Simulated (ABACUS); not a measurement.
ZrPbO3: band-structure run (part 1 of 2)

System: ZrPbO3 (Amm2, 5 atoms in the cell).
Method: Kohn-Sham DFT of a periodic cell, PBEsol, PseudoDojo NC SR 0.4 PBEsol stringent, no spin polarisation (ABACUS 3.10.1).

The structure derives from an entry of the Crystallography Open Database.

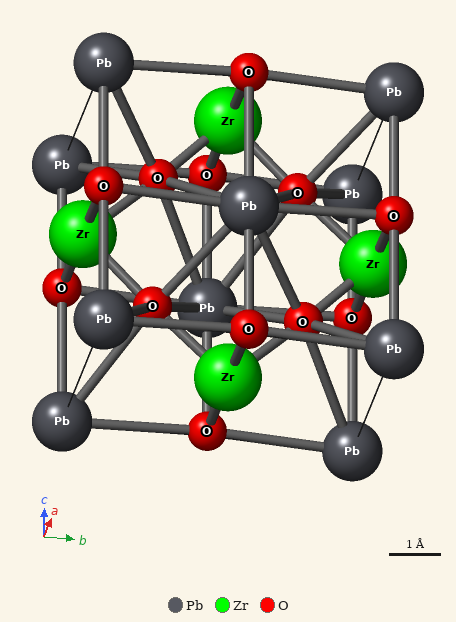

Fig. 1: The structure as given in the input (ball-and-stick view of the cell 2 times as large as that of the calculation, set on its symmetry axes, seen at an oblique angle).

**Input file**
```
INPUT_PARAMETERS
suffix              ZrPbO3
calculation         scf
basis_type          pw
pseudo_dir          ./
symmetry            1
dft_functional      pbesol
ecutwfc             92
pseudo_rcut         7
nspin               1
nbands              38
ks_solver           dav
smearing_method     fd
smearing_sigma      0.00367493
scf_thr             1e-08
scf_nmax            100
mixing_type         broyden
mixing_beta         0.7
cal_force           1
cal_stress          1
out_chg             1
out_pot             2
out_elf             1
```

**File STRU**
```
ATOMIC_SPECIES
Pb 207.2000 Pb.upf
Zr 91.2240 Zr.upf
O 15.9990 O.upf

LATTICE_CONSTANT
1.8897261246

LATTICE_VECTORS
4.1340000000 0.0000000000 0.0000000000
0.0000000000 2.9450000000 2.9485000000
0.0000000000 -2.9450000000 2.9485000000

ATOMIC_POSITIONS
Direct

Pb
0.0
1
0.0000000000 0.0000000000 0.0000000000 1 1 1

Zr
0.0
1
0.5000000000 0.5310000000 0.5310000000 1 1 1

O
0.0
3
0.0000000000 0.5200000000 0.5200000000 1 1 1
0.5000000000 0.0380000000 0.5180000000 1 1 1
0.5000000000 0.5180000000 0.0380000000 1 1 1
```

**File KPT**
```
K_POINTS
0
Gamma
6 6 6 0 0 0
```

Hardware: 4 threads of AMD EPYC (Zen 3), 32 GiB of memory available, shared host.

Launched with:
```bash
OMP_NUM_THREADS=1 mpirun -np 4 abacus > log
```

**Log**
```
ABACUS v3.10.1

               Atomic-orbital Based Ab-initio Computation at UStc

 ------------------------------------------------------------------------------------

 READING GENERAL INFORMATION
                           global_out_dir = OUT.ZrPbO3/
                           global_in_card = INPUT
                               pseudo_dir = ./
                              orbital_dir =
                                    DSIZE = 4
                                    GSIZE = 1

 READING UNITCELL INFORMATION
                                    ntype = 3
                  lattice constant (Bohr) = 1.88973
              lattice constant (Angstrom) = 1

 READING ATOM TYPE 1
                               atom label = Pb
                      L=0, number of zeta = 1
                      L=1, number of zeta = 1
                      L=2, number of zeta = 1
             number of atom for this type = 1

 READING ATOM TYPE 2
                               atom label = Zr
                      L=0, number of zeta = 1
                      L=1, number of zeta = 1
                      L=2, number of zeta = 1
             number of atom for this type = 1

 READING ATOM TYPE 3
                               atom label = O
                      L=0, number of zeta = 1
                      L=1, number of zeta = 1
                      L=2, number of zeta = 1
             number of atom for this type = 3

                        TOTAL ATOM NUMBER = 5
DIRECT COORDINATES
    atom                   x                   y                   z     mag                  vx                  vy                  vz
taud_Pb1            0.0000000000        0.0000000000        0.0000000000  0.0000        0.0000000000        0.0000000000        0.0000000000
taud_Zr1            0.5000000000        0.5310000000        0.5310000000  0.0000        0.0000000000        0.0000000000        0.0000000000
taud_O1            0.0000000000        0.5200000000        0.5200000000  0.0000        0.0000000000        0.0000000000        0.0000000000
taud_O2            0.5000000000        0.0380000000        0.5180000000  0.0000        0.0000000000        0.0000000000        0.0000000000
taud_O3            0.5000000000        0.5180000000        0.0380000000  0.0000        0.0000000000        0.0000000000        0.0000000000

                          Volume (Bohr^3) = 484.489
                             Volume (A^3) = 71.7937

 Lattice vectors: (Cartesian coordinate: in unit of a_0)
               +4.134                  +0                  +0
                   +0              +2.945             +2.9485
                   +0              -2.945             +2.9485
 Reciprocal vectors: (Cartesian coordinate: in unit of 2 pi/a_0)
            +0.241896                  -0                  -0
                   -0           +0.169779           +0.169578
                   +0           -0.169779           +0.169578
 The esolver type has been set to : ksdft_pw

                PAO radial cut off (Bohr) = 7

 Read in pseudopotential file is Pb.upf
                     pseudopotential type = NC
          exchange-correlation functional = PBESOL
                 nonlocal core correction = 1
                        valence electrons = 22
                                     lmax = 2
                           number of zeta = 5
                     number of projectors = 6
                           L of projector = 0
                           L of projector = 0
                           L of projector = 1
                           L of projector = 1
                           L of projector = 2
                           L of projector = 2
                PAO radial cut off (Bohr) = 7

 Read in pseudopotential file is Zr.upf
                     pseudopotential type = NC
          exchange-correlation functional = PBESOL
                 nonlocal core correction = 1
                        valence electrons = 12
                                     lmax = 2
                           number of zeta = 4
                     number of projectors = 6
                           L of projector = 0
                           L of projector = 0
                           L of projector = 1
                           L of projector = 1
                           L of projector = 2
                           L of projector = 2
                PAO radial cut off (Bohr) = 7

 Read in pseudopotential file is O.upf
                     pseudopotential type = NC
          exchange-correlation functional = PBESOL
                 nonlocal core correction = 1
                        valence electrons = 6
                                     lmax = 2
                           number of zeta = 2
                     number of projectors = 5
                           L of projector = 0
                           L of projector = 0
                           L of projector = 1
                           L of projector = 1
                           L of projector = 2
     initial pseudo atomic orbital number = 35

 SETUP THE ELECTRONS NUMBER
            electron number of element Pb = 22
      total electron number of element Pb = 22
            electron number of element Zr = 12
      total electron number of element Zr = 12
             electron number of element O = 6
       total electron number of element O = 18
            AUTOSET number of electrons:  = 52
                           occupied bands = 26
                                   NBANDS = 38
                                   NLOCAL = 45

%%%%%%%%%%%%%%%%%%%%%%%%%%%%%%%%%%%%%%%%%%%%%%%%%%%%%%%%%%%%%%%%%%%%%%%%%%%%%%%%%%%%%%%%%%%%%%%%%%%%%%%%%%
 Warning: the number of valence electrons in pseudopotential > 4 for Pb: [Xe] 4f14 5d10 6s2 6p2
 Warning: the number of valence electrons in pseudopotential > 4 for Zr: [Kr] 4d2 5s2
 Pseudopotentials with additional electrons can yield (more) accurate outcomes, but may be less efficient.
 If you're confident that your chosen pseudopotential is appropriate, you can safely ignore this warning.
%%%%%%%%%%%%%%%%%%%%%%%%%%%%%%%%%%%%%%%%%%%%%%%%%%%%%%%%%%%%%%%%%%%%%%%%%%%%%%%%%%%%%%%%%%%%%%%%%%%%%%%%%%

 SETUP THE PLANE WAVE BASIS
 energy cutoff for charge/potential (unit:Ry) = 368
            fft grid for charge/potential = [ 48, 50, 50 ]
                        fft grid division = [ 1, 1, 1 ]
        big fft grid for charge/potential = [ 48, 50, 50 ]
                                     nbxx = 31200
                                     nrxx = 31200

 SETUP PLANE WAVES FOR CHARGE/POTENTIAL
                    number of plane waves = 57685
                         number of sticks = 1795

 PARALLEL PW FOR CHARGE/POTENTIAL
     PROC   COLUMNS(POT)             PW
        1            449          14422
        2            449          14422
        3            448          14420
        4            449          14421
 --------------- sum -------------------
        4           1795          57685
                            number of |g| = 6864
                                  max |g| = 33.2869
                                  min |g| = 0.0575816

----------- Double Check Mixing Parameters Begin ------------
mixing_type: broyden
mixing_beta: 0.7
mixing_gg0: 1
mixing_gg0_min: 0.1
mixing_ndim: 8
----------- Double Check Mixing Parameters End ------------

 LATTICE VECTORS: (CARTESIAN COORDINATE: IN UNIT OF A0)
               +4.134                  +0                  +0
                   +0              +2.945             +2.9485
                   +0              -2.945             +2.9485
                       right hand lattice = 1
                                   NORM_A = 4.134
                                   NORM_B = 4.16733
                                   NORM_C = 4.16733
                           ALPHA (DEGREE) = 89.9319
                           BETA  (DEGREE) = 90
                           GAMMA (DEGREE) = 90

 The lattice vectors have been changed (STRU_SIMPLE.cif)

(for optimal symmetric configuration:)
                             BRAVAIS TYPE = 11
                     BRAVAIS LATTICE NAME = 11. Orthorhombic C (base-centered)
                                    ibrav = 11
                                    IBRAV = 11
                                  BRAVAIS = BASE CENTERED ORTHORHOMBIC CELL
                       LATTICE CONSTANT A = 5.89
                                B/A RATIO = 1.00119
                                C/A RATIO = 0.701868
Original cell was already a primitive cell.
                        ROTATION MATRICES = 8
              PURE POINT GROUP OPERATIONS = 4
                   SPACE GROUP OPERATIONS = 4
                                       C2 = 1
                                       C3 = 0
                                       C4 = 0
                                       C6 = 0
                                       S1 = 2
                                       S3 = 0
                                       S4 = 0
                                       S6 = 0
                              POINT GROUP = C_2v
                                       C2 = 1
                                       C3 = 0
                                       C4 = 0
                                       C6 = 0
                                       S1 = 2
                                       S3 = 0
                                       S4 = 0
                                       S6 = 0
               POINT GROUP IN SPACE GROUP = C_2v

 SETUP K-POINTS
                                    nspin = 1
                   Input type of k points = Monkhorst-Pack(Gamma)
                                   nkstot = 216
                       right hand lattice = 1
(for reciprocal lattice: )
                             BRAVAIS TYPE = 11
                     BRAVAIS LATTICE NAME = 11. Orthorhombic C (base-centered)
                                    ibrav = 11
                       right hand lattice = 1
(for k-lattice: )
                             BRAVAIS TYPE = 11
                     BRAVAIS LATTICE NAME = 11. Orthorhombic C (base-centered)
                                    ibrav = 11
                       right hand lattice = 1
                        ROTATION MATRICES = 8
                               nkstot_ibz = 52
K-POINTS REDUCTION ACCORDING TO SYMMETRY
     IBZ    DIRECT_X    DIRECT_Y    DIRECT_Z  WEIGHT  ibz2bz
       1  0.00000000  0.00000000  0.00000000  0.0046       0
       2  0.16666667  0.00000000  0.00000000  0.0093       1
       3  0.33333333  0.00000000  0.00000000  0.0093       2
       4  0.50000000  0.00000000  0.00000000  0.0046       3
       5  0.00000000  0.16666667  0.00000000  0.0185       6
       6  0.16666667  0.16666667  0.00000000  0.0370       7
       7  0.33333333  0.16666667  0.00000000  0.0370       8
       8  0.50000000  0.16666667  0.00000000  0.0185       9
       9  0.00000000  0.33333333  0.00000000  0.0185      12
      10  0.16666667  0.33333333  0.00000000  0.0370      13
      11  0.33333333  0.33333333  0.00000000  0.0370      14
      12  0.50000000  0.33333333  0.00000000  0.0185      15
      13  0.00000000  0.50000000  0.00000000  0.0093      18
      14  0.16666667  0.50000000  0.00000000  0.0185      19
      15  0.33333333  0.50000000  0.00000000  0.0185      20
      16  0.50000000  0.50000000  0.00000000  0.0093      21
      17  0.00000000  0.16666667  0.16666667  0.0093      42
      18  0.16666667  0.16666667  0.16666667  0.0185      43
      19  0.33333333  0.16666667  0.16666667  0.0185      44
      20  0.50000000  0.16666667  0.16666667  0.0093      45
      21  0.00000000  0.33333333  0.16666667  0.0185      48
      22  0.16666667  0.33333333  0.16666667  0.0370      49
      23  0.33333333  0.33333333  0.16666667  0.0370      50
      24  0.50000000  0.33333333  0.16666667  0.0185      51
      25  0.00000000  0.50000000  0.16666667  0.0185      54
      26  0.16666667  0.50000000  0.16666667  0.0370      55
      27  0.33333333  0.50000000  0.16666667  0.0370      56
      28  0.50000000  0.50000000  0.16666667  0.0185      57
      29  0.00000000 -0.16666667  0.33333333  0.0185      60
      30  0.16666667 -0.16666667  0.33333333  0.0370      61
[... 22 further k points ...]

                               nkstot now = 52
[... K-POINTS DIRECT COORDINATES: 52 rows ...]

           k-point number in this process = 52
       minimum distributed K point number = 52
[... stars of the k points ...]

[... K-POINTS CARTESIAN COORDINATES: 52 rows ...]

[... K-POINTS DIRECT COORDINATES: 52 rows ...]

 SETUP PLANE WAVES FOR WAVE FUNCTIONS
     energy cutoff for wavefunc (unit:Ry) = 92
              fft grid for wave functions = [ 48, 50, 50 ]
                    number of plane waves = 8889
                         number of sticks = 517

 PARALLEL PW FOR WAVE FUNCTIONS
     PROC   COLUMNS(POT)             PW
        1            129           2222
        2            129           2223
        3            129           2222
        4            130           2222
 --------------- sum -------------------
        4            517           8889

 SETUP NONLOCAL PSEUDOPOTENTIALS IN PLANE WAVE BASIS
 Pb non-local projectors:
 projector 1 L=0
 projector 2 L=0
 projector 3 L=1
 projector 4 L=1
 projector 5 L=2
 projector 6 L=2
 Zr non-local projectors:
 projector 1 L=0
 projector 2 L=0
 projector 3 L=1
 projector 4 L=1
 projector 5 L=2
 projector 6 L=2
 O non-local projectors:
 projector 1 L=0
 projector 2 L=0
 projector 3 L=1
 projector 4 L=1
 projector 5 L=2
      TOTAL NUMBER OF NONLOCAL PROJECTORS = 75

 Init Non-Local PseudoPotential table :
 Init Non-Local-Pseudopotential done.

                                     npwx = 1833

 Make real space PAO into reciprocal space.
       max mesh points in Pseudopotential = 701
     dq(describe PAO in reciprocal space) = 0.01
                                    max q = 1155

 number of pseudo atomic orbitals for Pb is 5
WARNING: norm of atomic wavefunction # 4 of atomic type Pb is 0.999895, renormalized
WARNING: norm of atomic wavefunction # 5 of atomic type Pb is 0.990854, renormalized

 number of pseudo atomic orbitals for Zr is 4
WARNING: norm of atomic wavefunction # 3 of atomic type Zr is 0.998132, renormalized
WARNING: norm of atomic wavefunction # 4 of atomic type Zr is 0.988444, renormalized

 number of pseudo atomic orbitals for O is 2
WARNING: norm of atomic wavefunction # 2 of atomic type O is 0.999978, renormalized

 -------------------------------------------
 SELF-CONSISTENT
 -------------------------------------------
                                 init_chg = atomic

 PW ALGORITHM --------------- ION=   1  ELEC=   1--------------------------------

 Density error is 1.82317907975
                          Error Threshold = 0.01
----------------------------------------------------------
     Energy           Rydberg                 eV
----------------------------------------------------------
 E_KohnSham     -618.9837438114      -8421.7058852075
 E_Harris       -618.0979562722      -8409.6541274566
 E_Fermi        0.7719772544         10.5032893864
----------------------------------------------------------

 PW ALGORITHM --------------- ION=   1  ELEC=   2--------------------------------

 Density error is 2.89010974308
                          Error Threshold = 0.0035061136149
----------------------------------------------------------
     Energy           Rydberg                 eV
----------------------------------------------------------
 E_KohnSham     -619.1938703251      -8424.5648030943
 E_Harris       -624.3325668129      -8494.4803556214
 E_Fermi        0.9762393293         13.2824174907
----------------------------------------------------------

 PW ALGORITHM --------------- ION=   1  ELEC=   3--------------------------------

 Density error is 0.0441920304253
                          Error Threshold = 0.0035061136149
----------------------------------------------------------
     Energy           Rydberg                 eV
----------------------------------------------------------
 E_KohnSham     -619.7784124865      -8432.5179072103
 E_Harris       -619.8309282601      -8433.2324209672
 E_Fermi        0.8622825035         11.7319553331
```

Time and hardware: the PBEsol band structure behind this (5 atoms in its input) took 71 s on 4 MPI ranks of AMD EPYC 7R43 (Zen 3). The machine was shared with other jobs, which can slow a run.
